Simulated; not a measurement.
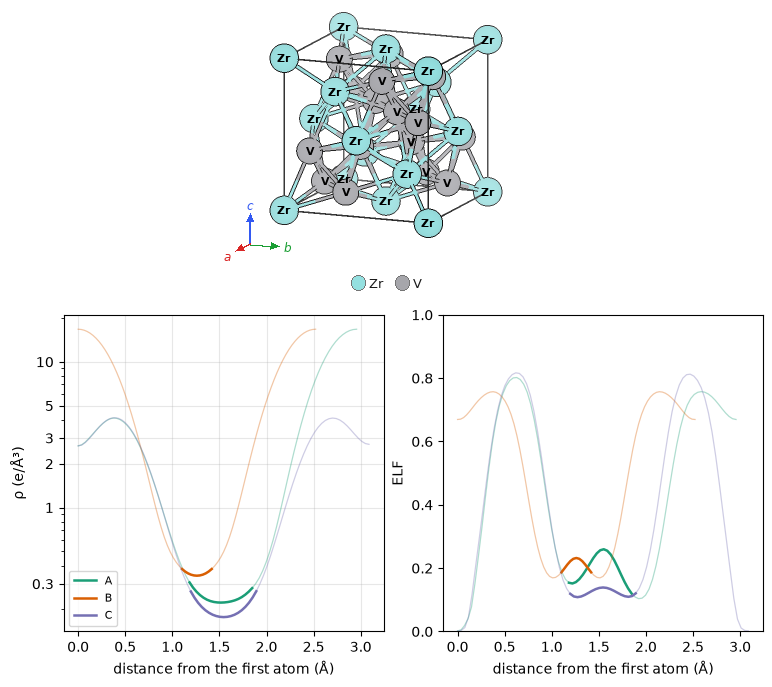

Figure 1: ZrV$_{2}$. Valence pseudo-density and electron localisation function along straight lines between neighbouring atoms. Thin, pale parts lie inside the atomic spheres. The structure is drawn too.

Space group Fd-3m; changed on purpose from its base cell (volume × 0.88); computed pressure about 14 GPa in this cell; the program warned that a starting moment wasn't kept; spin-polarised, but the moments vanished.

These are results of an electronic-structure code, DFT r2SCAN, scalar-relativistic, plane waves, PAW, not measurements.

Core electrons are frozen (PAW), and the valence fields are smoothed inside the atomic spheres.

```yaml
crystal:
  lattice:
    - [7.13083, 0.00000, 0.00000]
    - [0.00000, 7.13083, 0.00000]
    - [0.00000, 0.00000, 7.13083]
  atoms:
    - { symbol: Zr, position: [0.00000, 0.00000, 0.00000] }
    - { symbol: Zr, position: [0.50000, 0.50000, 0.00000] }
    - { symbol: Zr, position: [0.50000, 0.00000, 0.50000] }
    - { symbol: Zr, position: [0.00000, 0.50000, 0.50000] }
    - { symbol: Zr, position: [0.25000, 0.25000, 0.25000] }
    - { symbol: Zr, position: [0.75000, 0.75000, 0.25000] }
    - { symbol: Zr, position: [0.75000, 0.25000, 0.75000] }
    - { symbol: Zr, position: [0.25000, 0.75000, 0.75000] }
    - { symbol: V, position: [0.62500, 0.12500, 0.12500] }
    - { symbol: V, position: [0.12500, 0.62500, 0.12500] }
    - { symbol: V, position: [0.12500, 0.12500, 0.62500] }
    - { symbol: V, position: [0.62500, 0.62500, 0.62500] }
    - { symbol: V, position: [0.62500, 0.37500, 0.37500] }
    - { symbol: V, position: [0.12500, 0.87500, 0.37500] }
    - { symbol: V, position: [0.12500, 0.37500, 0.87500] }
    - { symbol: V, position: [0.62500, 0.87500, 0.87500] }
    - { symbol: V, position: [0.87500, 0.37500, 0.12500] }
    - { symbol: V, position: [0.37500, 0.87500, 0.12500] }
    - { symbol: V, position: [0.37500, 0.37500, 0.62500] }
    - { symbol: V, position: [0.87500, 0.87500, 0.62500] }
    - { symbol: V, position: [0.87500, 0.12500, 0.37500] }
    - { symbol: V, position: [0.37500, 0.62500, 0.37500] }
    - { symbol: V, position: [0.37500, 0.12500, 0.87500] }
    - { symbol: V, position: [0.87500, 0.62500, 0.87500] }
```

### Which curve belongs to which contact (V–V, Zr–V and Zr–Zr)? The first atom named is at distance zero.

Curve A: Zr–V (2.96 Å): ρ is about 0.22 e/Å³ halfway; the ELF is about 0.25 at the midpoint (no localised pair shows between them). Curve B: V–V (2.52 Å): ρ at the midpoint is about 0.34 e/Å³; the ELF is about 0.25 at the midpoint; no localised pair shows between them. Curve C: Zr–Zr (3.09 Å): ρ is about 0.18 e/Å³ halfway; the ELF is about 0.15 at the midpoint; no shared electron pair shows on this line.

Timing: a run of the r2SCAN single point behind this (6 atoms in its input) took 2.5 min of wall time on one thread of Arm Neoverse V2, with a peak memory of 0.87 GiB. Command: `dft run input.yaml --threads 1 --pin off --max-ram 2560MiB --backend cpu --events-out ev --progress --plain --runs-dir out`. The host was shared, so the time is rough. The program was a development build.
